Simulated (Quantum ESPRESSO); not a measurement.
**Band-structure run of KTaO3 (part 3 of 3)**

KTaO3 (Pm-3m, 5 atoms in the cell); Kohn-Sham DFT of a periodic cell, r2SCAN, SG15 PBE 1.2, no spin polarisation (Quantum ESPRESSO 7.5); cutoff 1197.3 eV, 5×5×5 k-mesh, fermi-dirac of 0.05 eV. The structure derives from an entry of the Crystallography Open Database.

Geometry of the input (Å; fractional positions):
```
3.9883  0.0000  0.0000
0.0000  3.9883  0.0000
0.0000  0.0000  3.9883
Ta 0.0000  0.0000  0.0000
K  0.5000  0.5000  0.5000
O  0.0000  0.0000  0.5000
O  0.0000  0.5000  0.0000
O  0.5000  0.0000  0.0000
```

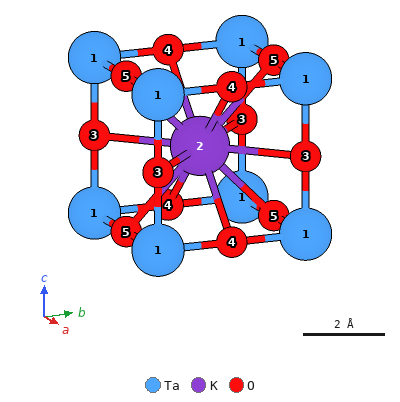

**Figure 1.** The structure as given in the input (ball-and-stick view of the cell of the calculation, seen slightly off an axis; atoms are numbered from 1 in the order of the input).

What the program printed, continued:
```
   -57.8097 -24.1168 -24.1160 -24.1160 -17.0191  -7.2284  -7.1277  -7.1277
    -7.0949  -7.0199  -7.0199  -7.0198  -6.5568  -6.1584  -6.1584   0.2908
     0.2908   0.4441   7.8399   8.0118   8.0118   8.8578   8.8578   8.9185
    10.5161  10.5161  10.7400  15.3821  15.5265  15.5265  20.4209  20.4209
    20.6326  21.6264  21.6265  23.5521  23.6362

          k = 0.2000-0.2000 0.4000 (  5969 PWs)   bands (ev):

   -57.8093 -24.1685 -24.1144 -24.1140 -17.0084  -7.2202  -7.1820  -7.1256
    -7.0951  -7.0201  -7.0182  -7.0181  -6.4678  -6.1399  -5.5863   0.2610
     0.3103   0.4158   6.2251   7.7345   8.0377   8.1392   8.2269   8.9401
    10.4969  10.5542  10.8175  15.5438  16.6417  16.7038  20.4164  21.3958
    21.9819  22.2913  22.9088  23.1086  23.6140

          k = 0.2000-0.2000-0.4000 (  5969 PWs)   bands (ev):

   -57.8093 -24.1685 -24.1144 -24.1140 -17.0084  -7.2202  -7.1820  -7.1256
    -7.0951  -7.0201  -7.0182  -7.0181  -6.4678  -6.1399  -5.5863   0.2610
     0.3103   0.4158   6.2251   7.7345   8.0377   8.1392   8.2269   8.9401
    10.4969  10.5542  10.8175  15.5438  16.6417  16.7038  20.4164  21.3958
    21.9819  22.2913  22.9088  23.1086  23.6140

          k = 0.2000-0.2000-0.2000 (  5962 PWs)   bands (ev):

   -57.8097 -24.1168 -24.1160 -24.1160 -17.0191  -7.2284  -7.1277  -7.1277
    -7.0949  -7.0199  -7.0199  -7.0198  -6.5568  -6.1584  -6.1584   0.2908
     0.2908   0.4441   7.8399   8.0118   8.0118   8.8578   8.8578   8.9185
    10.5161  10.5161  10.7400  15.3821  15.5265  15.5265  20.4209  20.4209
    20.6326  21.6264  21.6264  23.5520  23.6362

          k = 0.4000 0.0000 0.0000 (  5962 PWs)   bands (ev):

   -57.8098 -24.1714 -24.0827 -24.0827 -17.0187  -7.2199  -7.0949  -7.0933
    -7.0222  -7.0194  -7.0194  -7.0032  -7.0032  -6.5494  -5.5706   0.3519
     0.3519   0.4301   6.2274   8.8798   8.8798   9.1947   9.1947   9.4109
     9.9942  10.6381  10.6381  13.8680  16.2942  16.2942  18.2284  20.1896
    21.2299  21.5855  22.7138  22.9233  23.6851

          k = 0.4000 0.0000 0.2000 (  5974 PWs)   bands (ev):

   -57.8096 -24.1699 -24.1154 -24.0816 -17.0135  -7.2207  -7.1746  -7.0950
    -7.0211  -7.0193  -7.0182  -7.0027  -6.8643  -6.2424  -5.5851   0.3279
     0.3733   0.3993   6.2237   7.8436   8.1184   8.7966   9.0503   9.8003
    10.1446  10.1717  10.7115  14.8901  16.3106  16.6400  18.9489  21.1945
    21.7517  21.9837  22.8103  23.2355  23.6716

          k = 0.4000 0.0000 0.4000 (  5990 PWs)   bands (ev):

   -57.8092 -24.1677 -24.1674 -24.0798 -17.0051  -7.2200  -7.2093  -7.0952
    -7.0195  -7.0194  -7.0163  -7.0018  -6.7976  -5.6261  -5.5954   0.3071
     0.3392   0.4086   6.2049   6.2406   7.0844   8.6582   8.7251   9.8349
     9.9568  10.0410  11.2888  16.3132  16.3572  17.4747  19.2481  22.3400
    22.4563  23.3366  23.6461  23.8237  23.8243

          k = 0.4000 0.0000-0.4000 (  5990 PWs)   bands (ev):

   -57.8092 -24.1677 -24.1674 -24.0798 -17.0051  -7.2200  -7.2093  -7.0952
    -7.0195  -7.0194  -7.0163  -7.0018  -6.7976  -5.6261  -5.5954   0.3071
     0.3392   0.4086   6.2049   6.2406   7.0844   8.6582   8.7251   9.8349
     9.9568  10.0410  11.2888  16.3132  16.3572  17.4747  19.2481  22.3400
    22.4563  23.3366  23.6461  23.8237  23.8243

          k = 0.4000 0.0000-0.2000 (  5974 PWs)   bands (ev):

   -57.8096 -24.1699 -24.1154 -24.0816 -17.0135  -7.2207  -7.1746  -7.0950
    -7.0211  -7.0193  -7.0182  -7.0027  -6.8643  -6.2424  -5.5851   0.3279
     0.3733   0.3993   6.2237   7.8436   8.1184   8.7966   9.0503   9.8003
    10.1446  10.1717  10.7115  14.8901  16.3106  16.6400  18.9489  21.1945
    21.7517  21.9837  22.8103  23.2355  23.6716

          k = 0.4000 0.2000 0.0000 (  5974 PWs)   bands (ev):

   -57.8096 -24.1699 -24.1154 -24.0816 -17.0135  -7.2207  -7.1746  -7.0950
    -7.0211  -7.0193  -7.0182  -7.0027  -6.8643  -6.2424  -5.5851   0.3279
     0.3733   0.3993   6.2237   7.8436   8.1184   8.7966   9.0503   9.8003
    10.1446  10.1717  10.7115  14.8901  16.3106  16.6400  18.9489  21.1945
    21.7517  21.9837  22.8103  23.2355  23.6716

          k = 0.4000 0.2000 0.2000 (  5969 PWs)   bands (ev):

   -57.8093 -24.1685 -24.1144 -24.1140 -17.0084  -7.2202  -7.1820  -7.1256
    -7.0951  -7.0201  -7.0182  -7.0181  -6.4678  -6.1399  -5.5864   0.2610
     0.3103   0.4158   6.2251   7.7345   8.0377   8.1392   8.2269   8.9401
    10.4969  10.5542  10.8175  15.5438  16.6417  16.7038  20.4164  21.3958
    21.9819  22.2913  22.9088  23.1086  23.6140

          k = 0.4000 0.2000 0.4000 (  5955 PWs)   bands (ev):

   -57.8090 -24.1663 -24.1661 -24.1123 -17.0002  -7.2183  -7.2077  -7.1460
    -7.0952  -7.0184  -7.0183  -7.0164  -6.2975  -5.6086  -5.5743   0.2280
     0.2334   0.3450   6.2099   6.2556   7.2543   8.0125   8.1487   8.3509
    10.6464  10.6918  11.2979  16.7004  16.7420  17.5149  20.9160  22.2135
    22.3980  22.6327  23.1432  23.7564  24.1737

          k = 0.4000 0.2000-0.4000 (  5955 PWs)   bands (ev):

   -57.8090 -24.1663 -24.1661 -24.1123 -17.0002  -7.2183  -7.2077  -7.1460
    -7.0952  -7.0184  -7.0183  -7.0164  -6.2975  -5.6086  -5.5743   0.2280
     0.2334   0.3450   6.2099   6.2556   7.2543   8.0125   8.1487   8.3509
    10.6464  10.6918  11.2979  16.7004  16.7420  17.5149  20.9160  22.2135
    22.3980  22.6327  23.1432  23.7564  24.1737

          k = 0.4000 0.2000-0.2000 (  5969 PWs)   bands (ev):

   -57.8093 -24.1685 -24.1144 -24.1140 -17.0084  -7.2202  -7.1820  -7.1256
    -7.0951  -7.0201  -7.0182  -7.0181  -6.4678  -6.1399  -5.5864   0.2610
     0.3103   0.4158   6.2251   7.7345   8.0377   8.1392   8.2269   8.9401
    10.4969  10.5542  10.8175  15.5438  16.6417  16.7038  20.4164  21.3958
    21.9819  22.2913  22.9088  23.1086  23.6140

          k = 0.4000 0.4000 0.0000 (  5990 PWs)   bands (ev):

   -57.8092 -24.1677 -24.1674 -24.0798 -17.0051  -7.2200  -7.2093  -7.0952
    -7.0195  -7.0194  -7.0163  -7.0018  -6.7976  -5.6261  -5.5954   0.3071
     0.3392   0.4086   6.2049   6.2406   7.0843   8.6582   8.7251   9.8349
     9.9568  10.0411  11.2888  16.3132  16.3572  17.4747  19.2481  22.3400
    22.4563  23.3366  23.6461  23.8237  23.8243

          k = 0.4000 0.4000 0.2000 (  5955 PWs)   bands (ev):

   -57.8090 -24.1663 -24.1661 -24.1123 -17.0002  -7.2183  -7.2077  -7.1460
    -7.0952  -7.0184  -7.0183  -7.0164  -6.2975  -5.6086  -5.5743   0.2280
     0.2334   0.3450   6.2099   6.2556   7.2543   8.0125   8.1487   8.3509
    10.6464  10.6918  11.2979  16.7004  16.7420  17.5149  20.9160  22.2135
    22.3980  22.6327  23.1432  23.7564  24.1737

          k = 0.4000 0.4000 0.4000 (  5968 PWs)   bands (ev):

   -57.8086 -24.1643 -24.1641 -24.1641 -16.9921  -7.2153  -7.2050  -7.2050
    -7.0952  -7.0166  -7.0166  -7.0165  -5.6267  -5.5391  -5.5391   0.1137
     0.1137   0.1854   6.2184   6.2184   6.3252   7.4783   7.6241   7.6241
    11.2570  11.2570  11.3501  17.5247  17.5943  17.5943  21.6197  21.6343
    21.6343  23.7544  23.7549  23.7549  24.1234

          k = 0.4000 0.4000-0.4000 (  5968 PWs)   bands (ev):

   -57.8086 -24.1643 -24.1641 -24.1641 -16.9921  -7.2153  -7.2050  -7.2050
    -7.0952  -7.0166  -7.0166  -7.0165  -5.6267  -5.5391  -5.5391   0.1137
     0.1137   0.1854   6.2184   6.2184   6.3252   7.4783   7.6241   7.6241
    11.2570  11.2570  11.3501  17.5247  17.5943  17.5943  21.6197  21.6343
    21.6343  23.7544  23.7549  23.7549  24.1234

          k = 0.4000 0.4000-0.2000 (  5955 PWs)   bands (ev):

   -57.8090 -24.1663 -24.1661 -24.1123 -17.0002  -7.2183  -7.2077  -7.1460
    -7.0952  -7.0184  -7.0183  -7.0164  -6.2975  -5.6086  -5.5743   0.2280
     0.2334   0.3450   6.2099   6.2556   7.2543   8.0125   8.1487   8.3509
    10.6464  10.6918  11.2979  16.7004  16.7420  17.5149  20.9160  22.2135
    22.3980  22.6327  23.1432  23.7564  24.1737

          k = 0.4000-0.4000 0.0000 (  5990 PWs)   bands (ev):

   -57.8092 -24.1677 -24.1674 -24.0798 -17.0051  -7.2200  -7.2093  -7.0952
    -7.0195  -7.0194  -7.0163  -7.0018  -6.7976  -5.6261  -5.5954   0.3071
     0.3392   0.4086   6.2049   6.2406   7.0843   8.6582   8.7251   9.8349
     9.9568  10.0411  11.2888  16.3132  16.3572  17.4747  19.2481  22.3400
    22.4563  23.3366  23.6461  23.8237  23.8243

          k = 0.4000-0.4000 0.2000 (  5955 PWs)   bands (ev):

   -57.8090 -24.1663 -24.1661 -24.1123 -17.0002  -7.2183  -7.2077  -7.1460
    -7.0952  -7.0184  -7.0183  -7.0164  -6.2975  -5.6086  -5.5743   0.2280
     0.2334   0.3450   6.2099   6.2556   7.2543   8.0125   8.1487   8.3509
    10.6464  10.6918  11.2979  16.7004  16.7420  17.5149  20.9160  22.2135
    22.3980  22.6327  23.1432  23.7564  24.1738

          k = 0.4000-0.4000 0.4000 (  5968 PWs)   bands (ev):

   -57.8086 -24.1643 -24.1641 -24.1641 -16.9921  -7.2153  -7.2050  -7.2050
    -7.0952  -7.0166  -7.0166  -7.0165  -5.6267  -5.5391  -5.5391   0.1137
     0.1137   0.1854   6.2184   6.2184   6.3252   7.4783   7.6241   7.6241
    11.2570  11.2570  11.3501  17.5247  17.5943  17.5943  21.6197  21.6343
    21.6343  23.7544  23.7549  23.7549  24.1234

          k = 0.4000-0.4000-0.4000 (  5968 PWs)   bands (ev):

   -57.8086 -24.1643 -24.1641 -24.1641 -16.9921  -7.2153  -7.2050  -7.2050
    -7.0952  -7.0166  -7.0166  -7.0165  -5.6267  -5.5391  -5.5391   0.1137
     0.1137   0.1854   6.2184   6.2184   6.3252   7.4783   7.6241   7.6241
    11.2570  11.2570  11.3501  17.5247  17.5943  17.5943  21.6197  21.6343
    21.6343  23.7544  23.7549  23.7549  24.1234

          k = 0.4000-0.4000-0.2000 (  5955 PWs)   bands (ev):

   -57.8090 -24.1663 -24.1661 -24.1123 -17.0002  -7.2183  -7.2077  -7.1460
    -7.0952  -7.0184  -7.0183  -7.0164  -6.2975  -5.6086  -5.5743   0.2280
     0.2334   0.3450   6.2099   6.2556   7.2543   8.0125   8.1487   8.3509
    10.6464  10.6918  11.2979  16.7004  16.7420  17.5149  20.9160  22.2135
    22.3980  22.6327  23.1432  23.7564  24.1737

          k = 0.4000-0.2000 0.0000 (  5974 PWs)   bands (ev):

   -57.8096 -24.1699 -24.1154 -24.0816 -17.0135  -7.2207  -7.1746  -7.0950
    -7.0211  -7.0193  -7.0182  -7.0027  -6.8643  -6.2424  -5.5851   0.3279
     0.3733   0.3993   6.2237   7.8436   8.1184   8.7966   9.0503   9.8003
    10.1446  10.1717  10.7115  14.8901  16.3106  16.6400  18.9489  21.1945
    21.7517  21.9837  22.8103  23.2355  23.6716

          k = 0.4000-0.2000 0.2000 (  5969 PWs)   bands (ev):

   -57.8093 -24.1685 -24.1144 -24.1140 -17.0084  -7.2202  -7.1820  -7.1256
    -7.0951  -7.0201  -7.0182  -7.0181  -6.4678  -6.1399  -5.5864   0.2610
     0.3103   0.4158   6.2251   7.7345   8.0377   8.1392   8.2269   8.9401
    10.4969  10.5542  10.8175  15.5438  16.6417  16.7038  20.4164  21.3958
    21.9819  22.2913  22.9088  23.1086  23.6140

          k = 0.4000-0.2000 0.4000 (  5955 PWs)   bands (ev):

   -57.8090 -24.1663 -24.1661 -24.1123 -17.0002  -7.2183  -7.2077  -7.1460
    -7.0952  -7.0184  -7.0183  -7.0164  -6.2975  -5.6086  -5.5743   0.2280
     0.2334   0.3450   6.2099   6.2556   7.2543   8.0125   8.1487   8.3509
    10.6464  10.6918  11.2979  16.7004  16.7420  17.5149  20.9160  22.2135
    22.3980  22.6327  23.1432  23.7565  24.1737

          k = 0.4000-0.2000-0.4000 (  5955 PWs)   bands (ev):

   -57.8090 -24.1663 -24.1661 -24.1123 -17.0002  -7.2183  -7.2077  -7.1460
    -7.0952  -7.0184  -7.0183  -7.0164  -6.2975  -5.6086  -5.5743   0.2280
     0.2334   0.3450   6.2099   6.2556   7.2543   8.0125   8.1487   8.3509
    10.6464  10.6918  11.2979  16.7004  16.7420  17.5149  20.9160  22.2135
    22.3980  22.6327  23.1432  23.7564  24.1737

          k = 0.4000-0.2000-0.2000 (  5969 PWs)   bands (ev):

   -57.8093 -24.1685 -24.1144 -24.1140 -17.0084  -7.2202  -7.1820  -7.1256
    -7.0951  -7.0201  -7.0182  -7.0181  -6.4678  -6.1399  -5.5864   0.2610
     0.3103   0.4158   6.2251   7.7345   8.0377   8.1392   8.2269   8.9401
    10.4969  10.5542  10.8175  15.5438  16.6417  16.7038  20.4164  21.3958
    21.9819  22.2913  22.9088  23.1086  23.6140

     the Fermi energy is    12.6800 ev

!    total energy              =    -648.74166879 Ry
     estimated scf accuracy    <          3.9E-09 Ry
     smearing contrib. (-TS)   =      -0.00000000 Ry
     internal energy E=F+TS    =    -648.74166879 Ry

     The total energy is F=E-TS. E is the sum of the following terms:
     one-electron contribution =    -331.40479204 Ry
     hartree contribution      =     203.53337543 Ry
     xc contribution           =     -69.45981457 Ry
     ewald contribution        =    -451.41043762 Ry

     convergence has been achieved in  14 iterations

     Forces acting on atoms (cartesian axes, Ry/au):

     atom    1 type  1   force =     0.00000745    0.00000127    0.00000358
     atom    2 type  2   force =    -0.00000191   -0.00000043   -0.00000066
     atom    3 type  3   force =    -0.00000238   -0.00000063   -0.00000102
     atom    4 type  3   force =    -0.00000095   -0.00000011   -0.00000083
     atom    5 type  3   force =    -0.00000221   -0.00000010   -0.00000106

     Total force =     0.000009     Total SCF correction =     0.000028
     SCF correction compared to forces is large: reduce conv_thr to get better values

     Computing stress (Cartesian axis) and pressure

          total   stress  (Ry/bohr**3)                   (kbar)     P=      -33.87
  -0.00023027  -0.00000000   0.00000000          -33.87       -0.00        0.00
  -0.00000000  -0.00023027   0.00000000           -0.00      -33.87        0.00
   0.00000000   0.00000000  -0.00023024            0.00        0.00      -33.87

=------------------------------------------------------------------------------=
   JOB DONE.
=------------------------------------------------------------------------------=
```

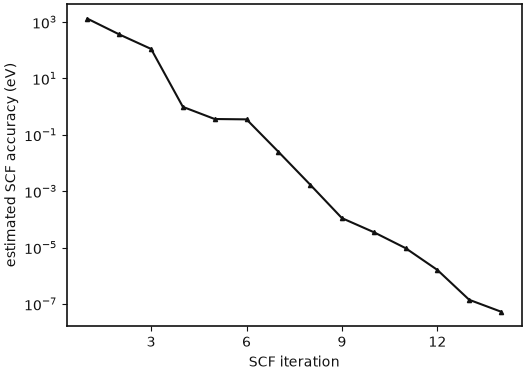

**Figure 2.** Convergence of the self-consistent field: estimated SCF accuracy against the iteration. The field takes 14 iterations in all.

Summary:

| quantity | value |
| --- | --- |
| outcome | converged |
| space group (tolerance 0.01 Å) | Pm-3m (221) |
| electrons treated | 54 |
| free energy | −8826.5801 eV |
| Fermi energy of the self-consistent step | 12.680 eV |
| gap on the k-point mesh | 2.40 eV |
| gap on the band path | 2.28 eV |
| pressure | −3.39 GPa |
| largest force (length of the vector) | under 0.001 eV/Å |
| hardware | 4 threads of AMD EPYC (Zen 5), 32 GiB of memory available, shared host |
| wall time | 3.8 min (CPU time 15 min) |
| peak memory | 0.56 GiB |

Further notes kept with the run: potentials made for another functional. Notes on the run: SCF correction compared to forces is large. Points of doubt noted for this run: potentials made for another functional. Spin–orbit coupling is left out, which matters for Ta.
